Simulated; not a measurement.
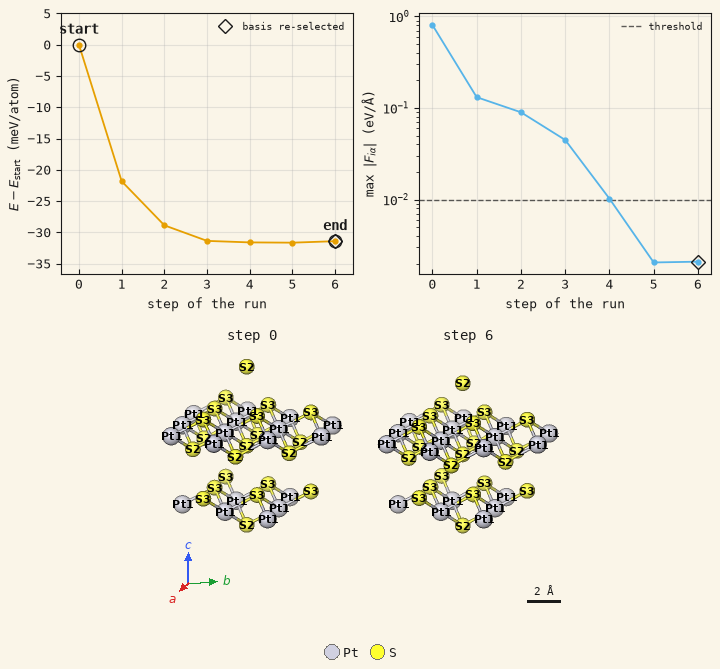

First and last geometry of a relaxation of solid PtS$_{2}$ (set up in P-3m1), with the history of the run. The picture is a ball-and-stick view of the atoms within 5.8 Å of the atom that moves most (axes of the cell of the calculation), seen slightly off an axis.

The run lets cell and atoms move.

All numbers below come from Kohn-Sham DFT of a periodic cell, LDA, built-in PAW.

Input file:
```yaml
crystal:
  lattice:
    - [3.5432, 0.0, 0.0]
    - [-1.7716, 3.0685012107, 0.0]
    - [0.0, 0.0, 5.0388]
  atoms:
    - { symbol: Pt, position: [0.0, 0.0, 0.0] }
    - { symbol: S, position: [0.6666666667, 0.3333333333, 0.773] }
    - { symbol: S, position: [0.3333333333, 0.6666666667, 0.227] }
hamiltonian:
  xc: lda
  pseudopotentials: { kind: paw }
kpoints:
  mp_grid: { grid: [9, 9, 5] }
scf:
  occupations: { method: fermi_dirac, width: 0.05 }
output:
  forces: true
  stress: true
  write_density: true
  write_potential: true
  elf: true
  volumetric_format: npy
relax:
  f_tol: 0.01
  max_steps: 40
  cell: { stress_tol: 0.05 }
```

Run as
```bash
dft run input.yaml --threads 2 --pin off --max-ram 5632MiB --backend cpu --events-out ev --progress --plain --runs-dir out
```

Did the run converge, and what did it change?

Answer. It converged. The energy falls by 31.4 meV per atom in 5 accepted moves (6 points after the start). The largest force component goes from 0.8 to 0.0021 eV/Å. The pressure goes from 3.59 to 0.02 GPa. At 1 point the geometry stayed and the basis and grid were re-selected for the new cell (energy shift of 0.2 meV per atom at most each time). The largest moves relative to the cell, 0.16 Å, are those of S2 and S3. S2 goes along −c. Pt stays in place. The volume changes by −9.1 %, with a = b 3.543 → 3.561 Å (+0.5 %), c 5.039 → 4.534 Å (−10.0 %). Some distances before and after: Pt1–S2 2.344 → 2.375 Å. The space group stays P-3m1 (No. 164).

```tsv
step	E − E(0), meV/atom	largest force component, eV/Å	pressure, GPa	volume, Å³/atom	note
0	0.00	0.8050	3.59	18.261	
1	-21.82	0.1311	0.93	17.049	
2	-28.87	0.0897	-0.80	17.053	
3	-31.35	0.0447	-0.31	16.504	
4	-31.59	0.0102	-0.19	16.652	
5	-31.64	0.0021	0.02	16.600	
6	-31.40	0.0021	0.02	16.600	same geometry, new basis
```

Limits of the set-up: without a dispersion correction the spacing of layers or molecules that only dispersion holds together is unreliable.

The LDA cell relaxation behind this (3 atoms in its input) took 7.4 s on 2 threads of Intel Xeon Platinum 8259CL (Skylake/Cascade Lake), with a peak memory of 0.42 GiB. The host was shared with other jobs. The program was a development build.
